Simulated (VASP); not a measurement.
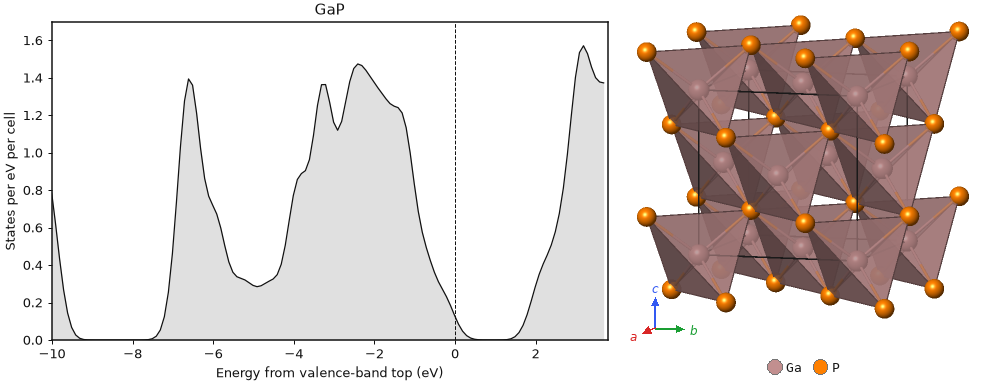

Density of states, beside the structure. Energies are counted from the top of the valence band. The DOS curve is built from the levels of the k mesh with Gaussians 0.55 eV wide, which also blur the band edges; ripples of that width can come from the mesh.

System: zincblende GaP, space group F-43m (No. 216), 2 atoms in the primitive cell.

```cif
data_structure
_symmetry_space_group_name_H-M 'P 1'
_symmetry_Int_Tables_number 1
_cell_length_a 3.8444
_cell_length_b 3.8444
_cell_length_c 3.8444
_cell_angle_alpha 60.000
_cell_angle_beta 60.000
_cell_angle_gamma 60.000
_cell_volume 40.18
loop_
_atom_site_label
_atom_site_type_symbol
_atom_site_fract_x
_atom_site_fract_y
_atom_site_fract_z
_atom_site_occupancy
Ga1 Ga 0.00000 0.00000 0.00000 1
P1 P 0.25000 0.25000 0.25000 1
```

Level of theory: r2SCAN, VASP PAW PBE potentials, release 64 (Ga_d, P), no spin polarisation, no spin-orbit coupling, 8×8×8 k mesh, 520 eV cutoff, Gaussian smearing of 0.03 eV; code VASP 6.6.1.

Q: Is there a gap at the Fermi level, and how wide?

A: There is a gap; over the k points computed it is 1.84 eV (indirect; the smallest direct gap on the k mesh is 2.41 eV).

The PAW data sets were made with another functional. Measured GaP has its conduction bottom near X; the order of its valleys hangs on the functional and the volume. LDA, GGA and most meta-GGA functionals understate gaps. The cell was derived from a database entry in an earlier step, so it needn't be the measured one.

Timing: the r2SCAN band structure behind this (2 atoms in its input) took 4 min of wall time on one MPI rank of Intel Xeon Platinum 8488C (Sapphire Rapids). Command: `mpirun -np 1 vasp_std > vasp.out`. The host was shared, so the time is rough.
